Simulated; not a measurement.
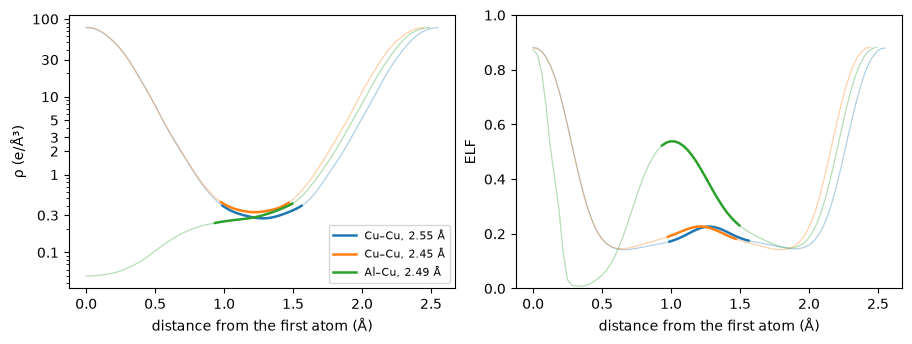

The picture shows: AlCu₃. Valence charge density (pseudo) and electron localisation function along straight lines between neighbouring atoms. Thin, pale parts lie inside the atomic spheres.

Space group I4mm; a point of a scan over the structure, not its minimum; a structure from a database of computed crystals, not necessarily the ambient phase; changed on purpose from its base cell (mode 9 frozen in at -0.062 Å, strain +e along z and -e/2 along x and y +0.0233); not relaxed (largest force 0.6 eV/Å); computed without spin polarisation; PAW files of the earlier set (soft_1).

Theory: DFT PBEsol, scalar-relativistic, plane waves, PAW.

In a PAW calculation such maps are meaningful between the atoms, not at the nuclei.

Input

```
crystal:
  lattice:
    - [0.0, 2.84977822, 2.9505519832]
    - [2.84977822, 0.0, 2.9505519832]
    - [2.84977822, 2.84977822, 0.0]
  atoms:
    - { symbol: Al, position: [0.0058905735, 0.0058905735, -0.0058905735] }
    - { symbol: Cu, position: [0.489318053, 0.489318053, 0.510681947] }
    - { symbol: Cu, position: [0.2540904091, 0.2540904091, 0.2459095909] }
    - { symbol: Cu, position: [0.7540904091, 0.7540904091, 0.7459095909] }
basis:
  ecutwfc: 520.0
kpoints:
  mp_grid: { grid: [12, 12, 12] }
hamiltonian:
  xc: pbesol
  pseudopotentials: { kind: paw, paw: { folder: soft_1 } }
scf:
  occupations: { method: gaussian, width: 0.15 }
output:
  forces: true
  stress: true
  eigenvalues: true
  write_density: true
  write_potential: true
  elf: true
  volumetric_format: npy
```

Launched as:

```sh
dft run input.yaml --threads 2 --pin off --max-ram 4096MiB --backend cpu --events-out ev --progress --plain --runs-dir out
```

Below, planes, directions and counts refer to the conventional cell (a = 4.03 Å, b = 4.03 Å, c = 5.90 Å, α = 90.00°, β = 90.00°, γ = 90.00°).

### What can be read from the curves?

Cu–Cu (2.55 Å): the density is about 0.27 e/Å³ at the midpoint; the ELF is about 0.25 at the midpoint (no shared electron pair shows on this line).
Cu–Cu (2.45 Å): ρ is about 0.33 e/Å³ halfway; the ELF is about 0.25 at the midpoint; no shared electron pair shows on this line.
Al–Cu (2.49 Å): the density is about 0.29 e/Å³ at the midpoint; the ELF is about 0.40 at the midpoint.

Run time: the PBEsol single point behind this (4 atoms in its input) took 14 s of wall time on 2 threads of Intel Xeon 6975P-C (Granite Rapids), with a peak memory of 0.6 GiB. The host was shared, and the program was a development build.
